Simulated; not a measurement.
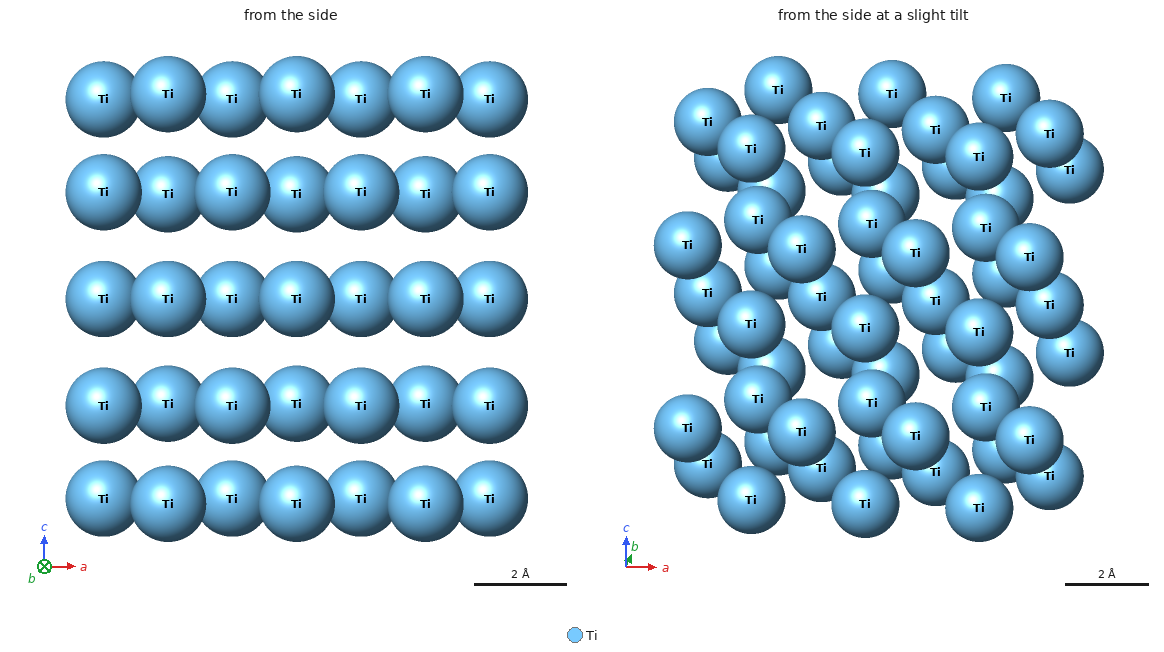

A spheres-only picture of a periodic slab, seen from the side and from the side at a slight tilt. The surface normal points up in side views; the vacuum is left out. 3×1 cells are drawn in the plane, with atoms at the edges repeated.

The cell holds 15 Ti. The slab was cut from bulk Ti (P6/mmm).

What is its extent along the surface normal?

About 9 Å from the lowest to the highest atom.

What is the order of the atomic planes, starting from the top?

Five planes: Ti / Ti / Ti / Ti / Ti.

Name the surface by its Miller indices.

(1 1 0).

Theory: DFT PBEsol, scalar-relativistic, plane waves, PAW. Numerical settings: a plane-wave cutoff of 420 eV, the zone sampled with 12×5×1 points, Gaussian smearing of 0.1 eV, no spin polarisation.

Work functions?

4.49 eV on both faces.

Its origin is a structure based on an entry of the Materials Project, from which, or from its relaxed cell, a slab was cut. The atoms were relaxed in a fixed cell with the program, DFT PBEsol, scalar-relativistic, plane waves, PAW.

Timing: the PBEsol relaxation behind this (15 atoms in its input) needed 9.3 min (wall time) on 2 threads of Intel Xeon at 2.5 GHz (Skylake/Cascade Lake), with a peak memory of 1.5 GiB. The host was shared with other jobs. The program was a development build.
